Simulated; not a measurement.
A structure file:

```cif
data_structure
_symmetry_space_group_name_H-M 'P 1'
_symmetry_Int_Tables_number 1
_cell_length_a 2.8221
_cell_length_b 2.8221
_cell_length_c 4.0768
_cell_angle_alpha 90.000
_cell_angle_beta 90.000
_cell_angle_gamma 90.000
_cell_volume 32.47
loop_
_atom_site_label
_atom_site_type_symbol
_atom_site_fract_x
_atom_site_fract_y
_atom_site_fract_z
_atom_site_occupancy
Ti1 Ti 0.00000 0.00000 0.00000 1
Al1 Al 0.50000 0.50000 0.50000 1
```

Give a crystallographic description of this input.

Answer. Its composition is TiAl. Space group P4/mmm (No. 123), lattice primitive tetragonal. Structure type: CuAu (L1₀) type. Cell content 1 Ti, 1 Al; Z = 1. The neighbours of Ti are eight Al and four Ti in a cuboctahedral arrangement (2.85 Å to Al, 2.82 Å to Ti). About every Al there are eight Ti and four Al in a cuboctahedral arrangement (2.85 Å to Ti, 2.82 Å to Al). The bonds build a three-dimensional framework.

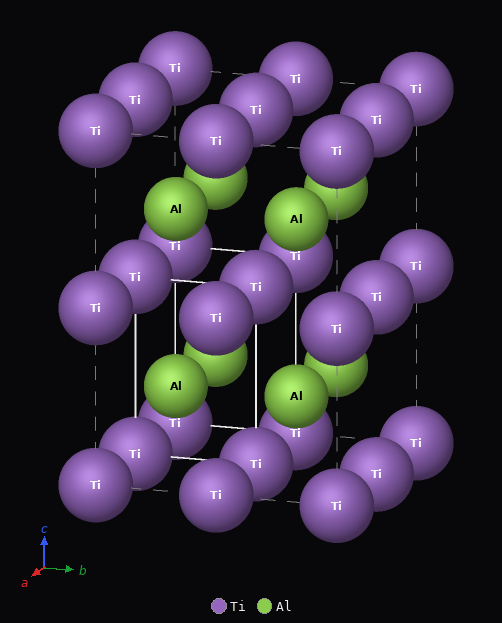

Structure drawing (spheres-only), viewed slightly off an axis. Solid lines give the conventional unit cell, repeated here 2×2×2 times. Colours: titanium purple, aluminium green.

The structure comes from a structure as deposited in the Crystallography Open Database. Earlier steps of the study may have refined or changed the cell and positions. The program was used for an electronic-structure calculation on it.

The PBE phonon run behind this took 8.4 min of wall time on 2 threads of Intel Xeon at 2.5 GHz (Skylake/Cascade Lake), with a peak memory of 1.9 GiB. The command was `dft run input.yaml --threads 2 --pin off --max-ram 5120MiB --backend cpu --events-out ev --progress --plain --runs-dir out`. The host was shared with other jobs. The program was a development build.
